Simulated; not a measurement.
# Run report: HfS, single-point calculation

The run: single-point calculation of HfS (P-6m2, 2 atoms in the cell). Method and program: DFT LDA, scalar-relativistic, plane waves, PAW, no spin polarisation.

The structure derives from a Materials Project entry. It belongs to a series of runs on one base structure; here: states by energy: transport at constant relaxation time.

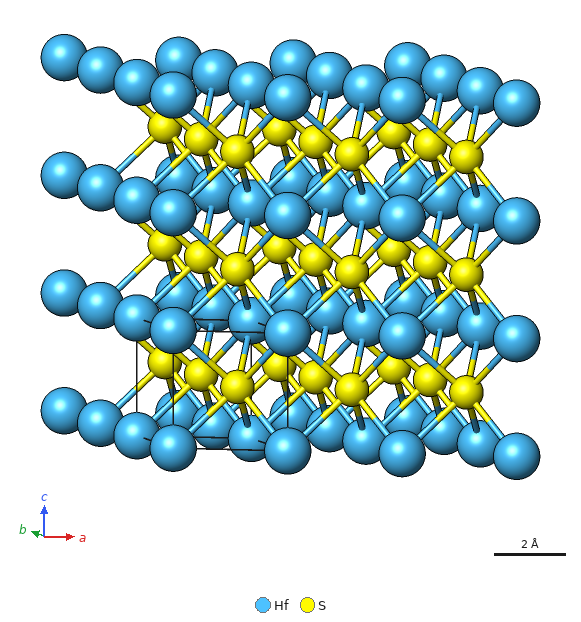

*The input geometry (ball-and-stick view of the cell of the calculation, repeated 3 × 3 × 3, seen slightly off an axis).*

Near neighbours in the crystal (not all of them lie inside the picture): Hf has 6 S at 2.56 Å; S has 6 Hf at 2.56 Å.

**The input**
```yaml
crystal:
  lattice:
    - [3.3357621602, 0.0, 0.0]
    - [-1.6678810801, 2.8888547717, 0.0]
    - [0.0, 0.0, 3.3772988009]
  atoms:
    - { symbol: Hf, position: [0.0, 0.0, 0.0] }
    - { symbol: S, position: [0.6666666667, 0.3333333333, 0.5] }
basis:
  ecutwfc: 420
kpoints:
  mp_grid: { grid: [12, 12, 12] }
hamiltonian:
  xc: lda
scf:
  occupations: { method: fermi_dirac, width: 0.15 }
output:
  eigenvalues: true
  states_by_energy: {}
checkpoint:
  read: start.run
  write: ck
  compress: false
  write_wavefunctions: false
  write_every: 100000
```

Machine: 1 thread of Arm Neoverse V1, 24 GiB of memory available, shared host.

Command:
```bash
dft run input.yaml --threads 1 --pin off --max-ram 3072MiB --backend cpu --events-out ev --progress --plain --runs-dir out
```

**What the program printed**
```
Engine: dft, aarch64-unknown-linux-gnu
Pseudopotentials: kind: paw
Pseudopotential: Hf, paw, valence charge 26, recommended cutoff 420 eV (normal), Hf.paw
Pseudopotential: S, paw, valence charge 6, recommended cutoff 420 eV (normal), S.paw
Functional definition: SPW92
  exchange = slater_x
  correlation = pw_c
Crystal: 2 atoms, lattice volume = 32.545 Å³
Basis set: ecut = 420 eV, 635 PW (Γ)
Bands: 20, of which v1, the nominal top of the filled ones, is band 16 counted from 1 (15 counted from 0)
Symmetry: 12 space group operations
Space group: P-6m2 (ITA 187), of the structure as read, at distance tolerance 3.2e-5 Å
k-points: 133 of 1728 (time reversal used)
Non-local potential: Hf, projectors of the file, l = 0: 3, l = 1: 2, l = 2: 2, l = 3: 3
Non-local potential: S, projectors of the file, l = 0: 2, l = 1: 2, l = 2: 2
PAW form: soft (Blöchl's): semilocal exchange-correlation on the pseudo side does not see the compensation charge
PAW frozen core: Hf, regenerated for the run's functional, and the local potential with it (the file was generated under x = pbe(κ = 0.804, μ = 0.2195149727645171), c = pbe(β = 0.06672455060314922))
PAW frozen core: S, regenerated for the run's functional, and the local potential with it (the file was generated under x = pbe(κ = 0.804, μ = 0.2195149727645171), c = pbe(β = 0.06672455060314922))
PAW one-centre angular grid: Hf, 590 points (default); XC on 64 Gauss nodes
PAW one-centre angular grid: S, 110 points (default); XC on 64 Gauss nodes
Initial density: read from a saved state, or passed on in memory by an earlier SCF of this step, an earlier step, the calling program or the single point that the run made first
Initial wavefunctions: pseudopotential atomic-orbital guess
Functional: x = slater, c = lda
iter 1 solved again at ethr=1.53e-8 eV; its pass at ethr=3.10e-3 eV (dr2=4.90e-6 eV) is discarded
SCF iter   1: F=—  HF=-16349.818672 eV  |F-HF|=—  |Δ(HF+E_count)|=         —  Δρ=2.75e-7  dr2=2.08e-11  ethr=1.53e-8  ⟨swp⟩=3.3  Hψ=19927  notcnv=0
eigensolver tolerance schedule: the retry pair's looser diagonalisation over-reported the residual by 235481.02 of it (diagonalisation noise at an unbounded share of the residual, at the tolerance the schedule requests for it); recorded, not acted on — ethr = c·dr2/N_el stays at c = 1.0e-1
preconditioner: auto → none  [metal: Δε(μ)=0.073 eV  Ē_g=17.354 eV  σ=0.150 eV  W_gap=0.12  n_scr=8 (ndim 8)  ℏωp=35.7 eV  f_vac=0.000  D(μ)=0.24/eV (n_scr^D=0)]
SCF iter   2: F=-16349.818672 eV  HF=-16349.818672 eV  |F-HF|=2.36e-11  |Δ(HF+E_count)|=   2.16e-9  Δρ=2.27e-7  dr2=2.13e-11  ethr=1.00e-12  ⟨swp⟩=5.5  Hψ=10489  notcnv=0
SCF 1 converged in 2 iterations: F = -16349.818672 eV  dr2 = 2.13e-11
  greatest PAW one-centre occupation: 0.998 electrons in one spin orbital (limit 2), on the Hf atom at site 0 (counted from 0), in its partial waves of l = 3
NSCF: frozen V_eff on 8 k-points
SCF converged after 2 iterations
Free energy (F): -16349.818672 eV
Harris-Foulkes:  -16349.818672 eV  (|F-HF|=2.36e-11)
Internal energy: -16349.797667 eV  (E = F + TS)
E sigma→0 (E₀):  -16349.808169 eV
Entropy (-TS):   -0.021005 eV (-10.502 meV/atom)
Fermi energy:    19.153646 eV
--- Per-component energies (eV) ---
  E_band       = 62.237451
  E_kinetic    = 538.296096
  E_local      = -5567.334065  (includes V_loc(G=0)·N_el)
  E_nonlocal   = -1203.839730
  E_hartree    = 2621.785622
  E_xc         = -396.949415
  E_vxc        = -358.575087  (∫ρ·V_xc dr)
  E_paw        = -7254.356969  (= ΣΔE_a)
  E_vpaw       = 1410.119072  (= ΣTr[D̂ρ^β])
  E_aug_tail   = 0.000000  (compensation charges beyond the density's cutoff)
  E_ewald      = -5090.009647
  E_core_change = 2.610440  (= ΣΔE_core)
  E_smearing   = -0.021005  (= −TS)
  E_closure    = 0.000000  (closes the sum)
  Σ components = -16349.818672   (vs F -16349.818672, Δ=0.00e0)
--- Band table (eV; the first three rows and the last of 133) ---
  k-point 0: bands = ["-43.1896", "-11.9774", "-11.7043", "-11.7043", "2.7375", "6.7918", "6.7935", "6.7935", "6.7947", "6.7947", "6.8313", "6.8814", "15.1682", "15.1682", "15.5235", "15.9376", "21.1021", "21.8423", "21.8423", "22.3384"]
  k-point 1: bands = ["-43.1889", "-12.0015", "-11.7024", "-11.7024", "2.8323", "6.7897", "6.7916", "6.7916", "6.7969", "6.7969", "6.8312", "6.8814", "14.5708", "15.2062", "15.2062", "16.7989", "21.0493", "21.0493", "21.3144", "23.0477"]
  k-point 2: bands = ["-43.1870", "-12.0667", "-11.6972", "-11.6972", "3.1024", "6.7845", "6.7879", "6.7879", "6.8017", "6.8017", "6.8306", "6.8814", "13.3852", "15.3092", "15.3092", "17.8064", "20.1912", "20.1912", "21.8485", "23.3810"]
  k-point 132: bands = ["-43.1549", "-12.1814", "-11.9919", "-11.9481", "4.6759", "6.7985", "6.7996", "6.8064", "6.8069", "6.8315", "6.8641", "6.9009", "11.7094", "12.6002", "14.1577", "18.9350", "21.8313", "23.3394", "23.6296", "25.1868"]
```

**Results in brief**

| quantity | value |
| --- | --- |
| outcome | converged |
| space group (tolerance 0.01 Å) | P-6m2 (187) |
| electrons treated | 32 |
| free energy | −16349.8187 eV |
| Fermi energy | 19.154 eV |
| gap on the k-point mesh | none (metallic) |
| wall time | 10 min |
| peak memory | 1.1 GiB |

Results for this metal are sensitive to the k-point mesh. Spin–orbit coupling is left out, which matters for Hf.
